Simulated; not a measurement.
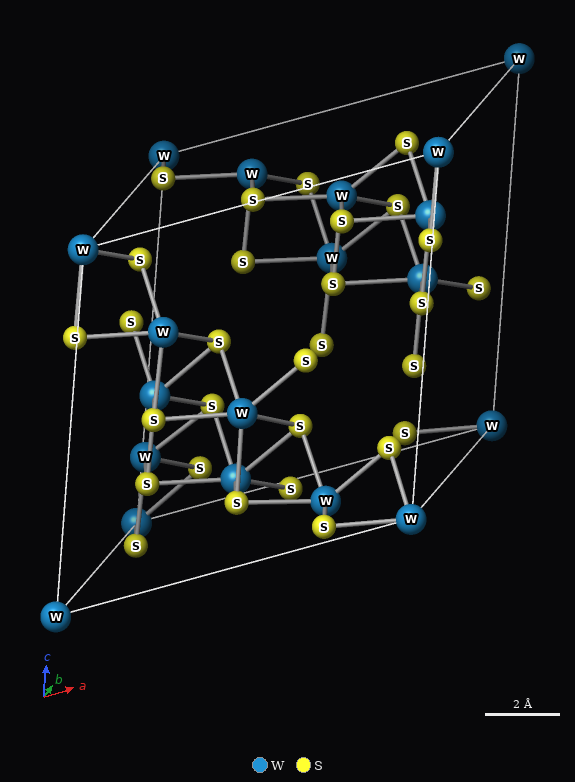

*The input geometry (ball-and-stick view of the cell of the calculation, seen slightly off an axis). An atom can appear more than once, as a periodic image.*

Near neighbours in the periodic cell (some may lie outside the picture): W has 6 S at 2.35 to 2.45 Å; S has 3 W at 2.41 to 2.45 Å; S has 2 W at 2.35 to 2.39 Å.

**W$_{6}$S$_{13}$ (charge −1): geometry relaxation (part 1 of 3)**

The run: geometry relaxation of W$_{6}$S$_{13}$ (defect cell, 38 atoms in the cell, total charge −1). Method and program: DFT PBE, scalar-relativistic, plane waves, PAW, spin-polarised.

The structure derives from a Materials Project entry. It belongs to a series of runs on one base structure; here: W vacancy (site a), charge -1, atoms relaxed at the host's cell, started again with a moment of 3 μB.

Input
```yaml
crystal:
  lattice:
    - [1.5938737115, -6.4415639148, -7.4744429926]
    - [-6.375494846, 1.8404468328, -7.4744429926]
    - [4.7816211345, 4.601117082, -7.4744429926]
  atoms:
    - { symbol: W, position: [0.848614999, 0.6166252705, 0.5347662904] }
    - { symbol: W, position: [0.6997638658, 0.2312299902, 0.0680257167] }
    - { symbol: W, position: [0.5342678746, 0.8496153218, 0.6159903547] }
    - { symbol: W, position: [0.388472604, 0.4579459395, 0.1529139956] }
    - { symbol: W, position: [0.0757509629, 0.6875949353, 0.2367329066] }
    - { symbol: W, position: [0.9230044277, 0.3098565777, 0.7665089814] }
    - { symbol: W, position: [0.6141634715, 0.5429906096, 0.842428124] }
    - { symbol: W, position: [0.4588970899, 0.1479036683, 0.3920500039] }
    - { symbol: W, position: [0.3042035763, 0.7685639433, 0.9267737654] }
    - { symbol: W, position: [0.1539573511, 0.3848237928, 0.460731623] }
    - { symbol: W, position: [0.9970758498, 1.0052067806, 0.9970686178] }
    - { symbol: W, position: [0.2291919545, 0.0781525871, 0.6919833925] }
    - { symbol: S, position: [0.3653432483, 0.5194739895, 0.9043827452] }
    - { symbol: S, position: [0.4495464219, 0.2065059471, 0.1366151598] }
    - { symbol: S, position: [0.2849922889, 0.8272957858, 0.6776227985] }
    - { symbol: S, position: [0.1394347112, 0.4390461055, 0.2107250647] }
    - { symbol: S, position: [0.9810973003, 0.0606356531, 0.7473362611] }
    - { symbol: S, position: [0.6730855833, 0.2950123601, 0.8207796233] }
    - { symbol: S, position: [0.5115964049, 0.906894717, 0.3708994436], spin: 0.5 }
    - { symbol: S, position: [0.2082217432, 0.136227146, 0.4438157603] }
    - { symbol: S, position: [0.0533664058, 0.752837628, 0.9856130927] }
    - { symbol: S, position: [0.9046164882, 0.3663108076, 0.5181795961] }
    - { symbol: S, position: [0.7517073532, 0.9898446144, 0.0459729603], spin: 0.5 }
    - { symbol: S, position: [0.5966552088, 0.6017372346, 0.5923473765] }
    - { symbol: S, position: [0.8317344413, 0.6716405558, 0.2890871208], spin: 0.5 }
    - { symbol: S, position: [0.5055014789, 0.659521548, 0.0447266956] }
    - { symbol: S, position: [0.5872921282, 0.3437787282, 0.2742940643] }
    - { symbol: S, position: [0.424496311, 0.9671218397, 0.8175197293] }
    - { symbol: S, position: [0.2801870775, 0.5788840537, 0.3509447889] }
    - { symbol: S, position: [0.1212764519, 0.2007717621, 0.8875445578] }
    - { symbol: S, position: [0.8133704768, 0.435031021, 0.9614164072] }
    - { symbol: S, position: [0.6516407504, 0.0467355657, 0.5108763963], spin: 0.5 }
    - { symbol: S, position: [0.3493097593, 0.2766495985, 0.5843290619] }
    - { symbol: S, position: [0.1919786916, 0.8915627812, 0.1239377952] }
    - { symbol: S, position: [0.045161775, 0.506218054, 0.6587571546] }
    - { symbol: S, position: [0.8925367817, 0.1304390159, 0.1874245573], spin: 0.5 }
    - { symbol: S, position: [0.7359098943, 0.7409764018, 0.7320267685] }
    - { symbol: S, position: [0.9715713269, 0.8090988155, 0.4282565381], spin: 0.5 }
  host:
    lattice:
      - [1.5938737115, 0.9202234164, 7.4744429926]
      - [-1.5938737115, 0.9202234164, 7.4744429926]
      - [0.0, -1.8404468328, 7.4744429926]
    atoms:
      - { symbol: W, position: [0.0006774473, 0.0006774473, 0.0006774473] }
      - { symbol: S, position: [0.4040743331, 0.4040743331, 0.4040743331] }
      - { symbol: S, position: [0.2639482196, 0.2639482196, 0.2639482196] }
total_charge: -1
basis:
  ecutwfc: 420
  xc_grid: 2
kpoints:
  mp_grid: { grid: [2, 2, 2], shift: [0.5, 0.5, 0.5] }
hamiltonian:
  xc: pbe
scf:
  occupations: { method: gaussian, width: 0.01 }
output:
  forces: true
  stress: false
  eigenvalues: true
  populations: true
  charged_corrections:
    defect_position: [0.76855332, 0.92239948, 0.30701486]
    epsilon: [[11.5894, 0.0, 0.0], [0.0, 11.5894, 0.0], [0.0, 0.0, 3.2073]]
  write_density: true
  write_potential: true
  elf: true
  volumetric_format: npy
magnetization:
  spin_polarized: true
relax:
  adjacent_minimum: "off"
  f_tol: 0.025
  max_steps: 45
```

Machine: 4 threads of Arm Neoverse V1, 24 GiB of memory available, shared host.

Command:
```bash
dft run input.yaml --threads 4 --pin off --max-ram 10240MiB --backend cpu --events-out ev --progress --plain --runs-dir out
```

What the program printed
```
Engine: dft, aarch64-unknown-linux-gnu
Pseudopotentials: kind: paw
Pseudopotential: W, paw, valence charge 14, recommended cutoff 420 eV (normal), W.paw
Pseudopotential: S, paw, valence charge 6, recommended cutoff 420 eV (normal), S.paw
Functional definition: PBE
  parameter kappa = 0.804
  parameter beta = 0.06672455060314922
  exchange = pbe_x(kappa = kappa, mu = beta*pi^2/3)
  correlation = pbe_c(beta = beta)
Crystal: 38 atoms, lattice volume = 855.107 Å³
Basis set: ecut = 420 eV, 16705 PW (Γ), exchange–correlation on 144×144×144 points (8 copies of the dense FFT grid, shifted against one another)
Bands: 202, of which v1, the nominal top of the filled ones, is band 163 counted from 1 (162 counted from 0)
Symmetry: 1 space group operations
Space group: P1 (ITA 1), of the structure as read, at distance tolerance 9.5e-5 Å
Magnetic group: BNS 1.1 (UNI 1), of the structure as read, at distance tolerance 9.5e-5 Å
k-points: 4 of 8 (time reversal used)
Non-local potential: W, projectors of the file, l = 0: 3, l = 1: 2, l = 2: 2, l = 3: 1
Non-local potential: S, projectors of the file, l = 0: 2, l = 1: 2, l = 2: 2
PAW form: soft (Blöchl's): semilocal exchange-correlation on the pseudo side does not see the compensation charge
PAW one-centre angular grid: W, 590 points (default); XC on 64 Gauss nodes
PAW one-centre angular grid: S, 110 points (default); XC on 64 Gauss nodes
Initial density: superposition of atomic densities (chi_scale 0.1, normalization cell)
Starting moments: Σ|m| = 3 μB on 6 of 38 sites
Initial wavefunctions: pseudopotential atomic-orbital guess
Functional: x = pbe(κ = 0.804, μ = 0.2195149727645171), c = pbe(β = 0.06672455060314922)
SCF iter   1: F=—  HF=-148089.684302 eV  |F-HF|=—  |Δ(HF+E_count)|=         —  Δρ=2.38e-2 (↑2.22e-2 ↓2.38e-2)  dr2=2.07e1  dr2_m=1.35e-1  M=1.053 μB ∫|m|=1.329 μB  β_m=0.30  ethr=3.10e-3  ⟨swp⟩=6.5  Hψ=6616  notcnv=0  defer=36
Mixer restart at iter 1: flushing history
preconditioner: auto → none  [metal: Δε(μ)=0.005 eV  Ē_g=8.582 eV  σ=0.010 eV  W_gap=0.27  n_scr=172 (ndim 8)  ℏωp=19.2 eV  f_vac=0.164  D(μ)=39.84/eV (n_scr^D=366)  sad-step TF]
SCF iter   2: F=—  HF=-148089.032471 eV  |F-HF|=—  |Δ(HF+E_count)|=   6.52e-1  Δρ=1.63e-2 (↑1.46e-2 ↓1.63e-2)  dr2=8.18e0  dr2_m=8.89e-2  M=1.000 μB ∫|m|=1.241 μB  β_m=0.54  ethr=3.10e-3  ⟨swp⟩=3.0  Hψ=2622  notcnv=0  defer=248
preconditioner: auto → Resta (q_TF=auto, 2.322 Å⁻¹)  ε∞=6.2  [insulator: Δε(μ)=0.067 eV  Ē_g=8.389 eV  σ=0.010 eV  W_gap=1.00  n_scr=172 (ndim 8)  ℏωp=19.2 eV  f_vac=0.165  D(μ)=0.00/eV (n_scr^D=0)  ε∞_Penn≈6.2]
spin=Collinear: Resta preconditioning applied to the charge; magnetization (m = ρ↑ − ρ↓) channel mixes plain (no charge-response kernel on spin).
SCF iter   3: F=—  HF=-148089.567358 eV  |F-HF|=—  |Δ(HF+E_count)|=   5.35e-1  Δρ=4.84e-3 (↑4.15e-3 ↓4.84e-3)  dr2=8.09e-1  dr2_m=1.29e-2  M=1.000 μB ∫|m|=1.127 μB  β_m=0.70  ethr=2.52e-3  ⟨swp⟩=2.6  Hψ=2440  notcnv=0  defer=248
SCF iter   4: F=—  HF=-148089.535796 eV  |F-HF|=—  |Δ(HF+E_count)|=   3.16e-2  Δρ=1.60e-3 (↑1.33e-3 ↓1.60e-3)  dr2=1.80e-1  dr2_m=1.32e-3  M=1.000 μB ∫|m|=1.117 μB  β_m=0.71  ethr=2.49e-4  ⟨swp⟩=3.0  Hψ=2583  notcnv=0  defer=248
SCF iter   5: F=—  HF=-148089.542728 eV  |F-HF|=—  |Δ(HF+E_count)|=         —  Δρ=1.01e-3 (↑1.01e-3 ↓7.51e-4)  dr2=7.30e-2  dr2_m=4.81e-4  M=1.000 μB ∫|m|=1.148 μB  β_m=0.71  ethr=5.53e-5  ⟨swp⟩=3.0  Hψ=2373  notcnv=0  defer=248
SCF iter   6: F=—  HF=-148089.558879 eV  |F-HF|=—  |Δ(HF+E_count)|=   1.62e-2  Δρ=3.17e-4 (↑3.14e-4 ↓3.17e-4)  dr2=1.04e-2  dr2_m=5.59e-5  M=1.000 μB ∫|m|=1.177 μB  β_m=0.86  ethr=2.25e-5  ⟨swp⟩=3.0  Hψ=2247  notcnv=0  defer=248
SCF iter   7: F=—  HF=-148089.561885 eV  |F-HF|=—  |Δ(HF+E_count)|=   3.01e-3  Δρ=2.72e-4 (↑2.72e-4 ↓2.23e-4)  dr2=7.68e-3  dr2_m=2.29e-5  M=1.000 μB ∫|m|=1.181 μB  β_m=0.78  ethr=3.21e-6  ⟨swp⟩=2.8  Hψ=2337  notcnv=0  defer=248
SCF iter   8: F=—  HF=-148089.562206 eV  |F-HF|=—  |Δ(HF+E_count)|=   3.21e-4  Δρ=1.77e-4 (↑1.77e-4 ↓1.39e-4)  dr2=3.11e-3  dr2_m=9.72e-6  M=1.000 μB ∫|m|=1.188 μB  β_m=0.67  ethr=2.36e-6  ⟨swp⟩=2.0  Hψ=2222  notcnv=0  defer=248
SCF iter   9: F=—  HF=-148089.562198 eV  |F-HF|=—  |Δ(HF+E_count)|=   7.88e-6  Δρ=4.66e-5 (↑4.66e-5 ↓4.08e-5)  dr2=1.58e-4  dr2_m=6.10e-7  M=1.000 μB ∫|m|=1.190 μB  β_m=0.82  ethr=9.57e-7  ⟨swp⟩=2.0  Hψ=2026  notcnv=0  defer=248
SCF iter  10: F=—  HF=-148089.562336 eV  |F-HF|=—  |Δ(HF+E_count)|=   1.38e-4  Δρ=4.63e-5 (↑4.63e-5 ↓4.19e-5)  dr2=2.46e-4  dr2_m=3.12e-7  M=1.000 μB ∫|m|=1.191 μB  β_m=0.82  ethr=4.85e-8  ⟨swp⟩=2.0  Hψ=2792  notcnv=0  defer=248
SCF iter  11: F=—  HF=-148089.562331 eV  |F-HF|=—  |Δ(HF+E_count)|=   5.19e-6  Δρ=1.04e-5 (↑8.88e-6 ↓1.04e-5)  dr2=6.68e-6  dr2_m=3.04e-8  M=1.000 μB ∫|m|=1.191 μB  β_m=0.91  ethr=4.85e-8  ⟨swp⟩=2.0  Hψ=2135  notcnv=0  defer=248
SCF iter  12: F=-148089.562334 eV  HF=-148089.562336 eV  |F-HF|=2.49e-6  |Δ(HF+E_count)|=   5.47e-6  Δρ=6.79e-6 (↑6.79e-6 ↓5.74e-6)  dr2=3.72e-6  dr2_m=7.25e-9  M=1.000 μB ∫|m|=1.190 μB  ethr=2.05e-9  ⟨swp⟩=17.4  Hψ=15215  notcnv=0
SCF 1 converged in 12 iterations: F = -148089.562334 eV  dr2 = 3.72e-6
  greatest PAW one-centre occupation: 1.000 electrons in one spin orbital (limit 2), on the W atom at site 0 (counted from 0), in its partial waves of l = 0
relax step   1: F+E_penalty+E_count = -148089.56233364 eV  Δ(F+E_penalty+E_count) = +0.000e0 eV  max|allowed force component| = 1.073e-2 eV/Å  Δτ_max = 0.0000 Å  (12 SCF iters, dr2 threshold 1.56e-5 eV, accepted)
Initial density: handed on by an earlier stage of this run
Starting moments: Σ|m| = 3 μB on 6 of 38 sites; this step starts from the density that it was given
Initial wavefunctions: those handed on with the density
iter 1 solved again at ethr=1.04e-9 eV; its pass at ethr=3.10e-3 eV (dr2=3.39e-6 eV) is discarded
SCF iter   1: F=—  HF=-148089.562336 eV  |F-HF|=—  |Δ(HF+E_count)|=         —  Δρ=6.52e-6 (↑6.52e-6 ↓5.48e-6)  dr2=3.39e-6  dr2_m=7.81e-9  M=1.000 μB ∫|m|=1.190 μB  β_m=0.65  ethr=1.04e-9  ⟨swp⟩=1.0  Hψ=3792  notcnv=0
preconditioner: auto → Resta (q_TF=auto, 2.322 Å⁻¹)  ε∞=6.5  [insulator: Δε(μ)=0.134 eV  Ē_g=8.158 eV  σ=0.010 eV  W_gap=1.00  n_scr=172 (ndim 8)  ℏωp=19.2 eV  f_vac=0.183  D(μ)=0.00/eV (n_scr^D=0)  ε∞_Penn≈6.5]
spin=Collinear: Resta preconditioning applied to the charge; magnetization (m = ρ↑ − ρ↓) channel mixes plain (no charge-response kernel on spin).
SCF iter   2: F=—  HF=-148089.562336 eV  |F-HF|=—  |Δ(HF+E_count)|=   2.60e-7  Δρ=4.37e-6 (↑4.31e-6 ↓4.37e-6)  dr2=1.94e-6  dr2_m=5.86e-9  M=1.000 μB ∫|m|=1.190 μB  β_m=0.37  ethr=1.04e-9  ⟨swp⟩=2.0  Hψ=2307  notcnv=0
SCF iter   3: F=—  HF=-148089.562336 eV  |F-HF|=—  |Δ(HF+E_count)|=   1.84e-7  Δρ=1.73e-6 (↑1.73e-6 ↓1.70e-6)  dr2=1.68e-7  dr2_m=2.64e-9  M=1.000 μB ∫|m|=1.190 μB  β_m=0.63  ethr=5.98e-10  ⟨swp⟩=2.0  Hψ=1947  notcnv=0
iter 4 did not close the SCF: its close was put off for a magnetic moment that had not settled (scf_convergence_deferred on its scf_iter line)
SCF iter   4: F=-148089.562336 eV  HF=-148089.562336 eV  |F-HF|=3.26e-8  |Δ(HF+E_count)|=   2.17e-7  Δρ=1.04e-6 (↑1.04e-6 ↓9.03e-7)  dr2=8.08e-8  dr2_m=6.13e-10  M=1.000 μB ∫|m|=1.190 μB  β_m=0.73  ethr=3.08e-11  ⟨swp⟩=7.2  Hψ=10779  notcnv=0
SCF iter   5: F=-148089.562336 eV  HF=-148089.562336 eV  |F-HF|=1.73e-8  |Δ(HF+E_count)|=   7.03e-8  Δρ=4.76e-7 (↑4.76e-7 ↓3.89e-7)  dr2=2.27e-8  dr2_m=5.01e-11  M=1.000 μB ∫|m|=1.190 μB  ethr=2.49e-11  ⟨swp⟩=8.0  Hψ=10647  notcnv=0
SCF 2 converged in 5 iterations: F = -148089.562336 eV  dr2 = 2.27e-8
relax step   2: F+E_penalty+E_count = -148089.56233636 eV  Δ(F+E_penalty+E_count) = -2.723e-6 eV  max|allowed force component| = 1.070e-2 eV/Å  Δτ_max = 0.0000 Å  (5 SCF iters, accepted)
```

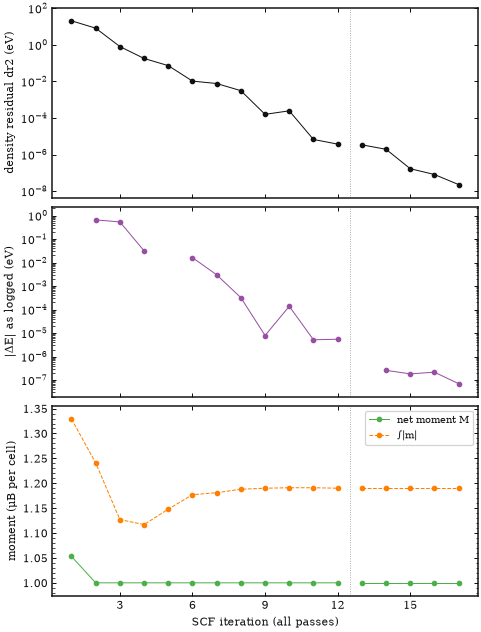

*Convergence of the self-consistent field: density residual dr2, size of the energy change and magnetic moment against the SCF iteration. The dotted lines part the SCF passes of the relaxation: geometry steps, rejected trials and re-solves on a re-selected basis.*

The passes take 12 and 5 iterations. The net moment stays at 1.0 μB per cell.

```
SCF converged after 5 iterations
Magnetization: 1.0000 μB (163.0000 up, 162.0000 down)
Absolute magnetization: 1.1922 μB (∫|ρ↑−ρ↓|, with the PAW one-centre terms)
Spin contamination: 0.0048 ħ² per cell (⟨S²⟩ above its minimum at these occupations)
Per-site moments (μB) at R_I (Å): [(0.1364158878706001, 0.9816775824811613), (0.00916819192853494, 0.9738022413398966), (0.09208510870024547, 0.9839867001679824), (0.001176046011707487, 0.9962856074966205), (0.10746590517008048, 0.9752742792029031), (0.00782766924359117, 0.9936538681125053), (0.005711359281885619, 0.9953396255526598), (0.054159499822355135, 0.970447335830128), (0.0006518486849225592, 0.9964546244004276), (0.0011682992288811166, 0.9939431891827699), (0.0198663099019131, 0.9812702250218774), (0.008837533913913282, 0.992115070476619), (0.0014763057248764013, 0.9985487063255885), (0.006987563732117052, 1.000733279209085), (0.0014042512878788443, 0.9968490188765957), (0.0030994517481058134, 0.9963140264424152), (-0.000704634705682482, 0.992115070476619), (0.0021811307676632675, 0.9955537579505069), (0.015994564642433987, 0.970447335830128), (0.0017833175741772222, 0.9939431891827699), (0.0037770759233150294, 0.998686424367443), (0.0035821847047556887, 0.9936538681125053), (0.03626252205848887, 0.9738022413398966), (0.0017280856513426516, 0.9962479951483065), (-0.006881654481593704, 0.9752742792029031), (0.0014726624890536331, 0.9985817358537956), (0.006985237759373266, 1.0004240582331243), (0.001552999400019402, 0.9964546244004276), (0.0030848851990806373, 0.9962856074966205), (-0.0007123637713252187, 0.9921431938183317), (0.002129273776685563, 0.9953396255526598), (0.021533525572267526, 0.9727468345625044), (0.0017802703845395068, 0.9939844513260861), (0.0036723912922586107, 0.9987633576141488), (0.003337902558045177, 0.9936920444117217), (0.03871518835227473, 0.9743807273649668), (0.0015913331684371148, 0.9963126401082425), (-0.00669075073135588, 0.9753958288407263)]
Free energy (F): -148089.562336 eV
Harris-Foulkes:  -148089.562336 eV  (|F-HF|=1.73e-8)
Internal energy: -148089.562336 eV  (E = F + TS)
E sigma→0 (E₀):  -148089.562336 eV
Fermi energy:    7.904632 eV
--- Per-component energies (eV) ---
  E_band       = -3358.445853
  E_kinetic    = 8207.443603
  E_local      = -33779.594054  (includes V_loc(G=0)·N_el)
  E_nonlocal   = 747.365711
  E_hartree    = 14126.176035
  E_xc         = -5740.880525
  E_vxc        = -5155.323681  (∫ρ·V_xc dr)
  E_paw        = -118358.085383  (= ΣΔE_a)
  E_vpaw       = -1630.683353  (= ΣTr[D̂ρ^β])
  E_aug_tail   = -0.000711  (compensation charges beyond the density's cutoff)
  E_ewald      = -13291.987012
  E_smearing   = -0.000000  (= −TS)
  E_closure    = 0.000000  (closes the sum)
  E_deformation_potential = -13.859732  (in the stress; not in F)
  Σ components = -148089.562336   (vs F -148089.562336, Δ=0.00e0)
```

Timing: the PBE relaxation behind this (38 atoms in its input) took 3.5 min of wall time on 4 threads of Arm Neoverse V1. The machine was shared, so the time is rough. The program was a development build.
